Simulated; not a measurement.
Read the following structure.

```
Li Sc S
1.0
     3.69035    0.00000    0.00000
    -1.84518    3.19594    0.00000
     0.00000    0.00000   18.22964
Li Sc S
3 3 6
Direct
  0.00000 0.00000 0.00000
  0.66667 0.33333 0.33333
  0.33333 0.66667 0.66667
  0.66667 0.33333 0.83333
  0.33333 0.66667 0.16667
  0.00000 0.00000 0.50000
  0.00000 0.00000 0.75340
  0.33333 0.66667 0.91326
  0.66667 0.33333 0.08674
  0.00000 0.00000 0.24660
  0.33333 0.66667 0.42007
  0.66667 0.33333 0.57993
```

Summarise the structure in words.

Answer. The material is LiScS2. The atoms follow space group R-3m (No. 166); the Bravais lattice is rhombohedral (trigonal R). This arrangement goes by the name α-NaFeO₂ type. With Z = 3, the cell contains 3 Li, 3 Sc, 6 S. Li bonds to six S in an octahedral arrangement at 2.65 Å. The coordination shell of Sc holds six S in an octahedral arrangement at 2.58 Å. Around each S lie three Sc and three Li in an octahedral arrangement (2.58 Å to Sc, 2.65 Å to Li). With all bonds counted the structure is a three-dimensional framework. Leaving out the bonds to Li, what remains is ScS2 layers parallel to (001).

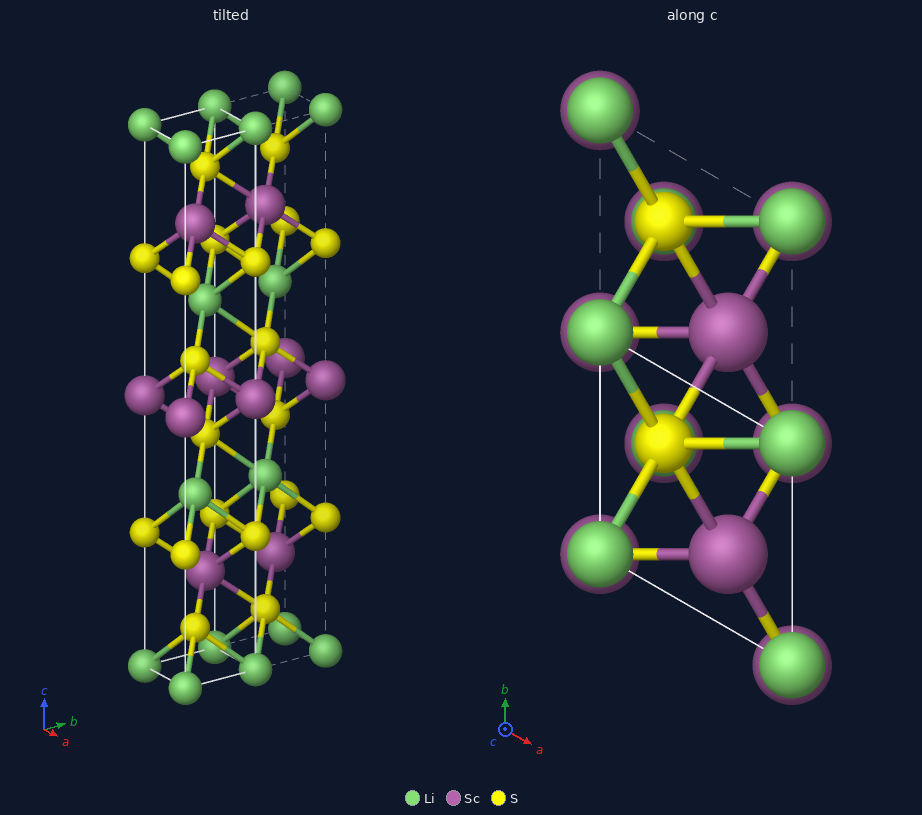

Ball-and-stick drawing of the structure, looking slightly off an axis and along the c axis. The picture spans 1×2×1 cells, one conventional unit cell being drawn with solid lines. Colours: lithium green, scandium pink, sulfur yellow.

Its origin is a structure listed in the Materials Project. Earlier steps of the study may have refined or changed the cell and positions. It was run through an electronic-structure code as a DFT input.

The run behind this (4 atoms in its input) needed 5.9 min of wall time on 2 threads of Intel Xeon 6975P-C (Granite Rapids), with a peak memory of 1.2 GiB. Command: `dft run input.yaml --threads 2 --pin off --max-ram 2211MiB --backend cpu --events-out ev --progress --plain --runs-dir out`. The host was shared, and the program was a development build.
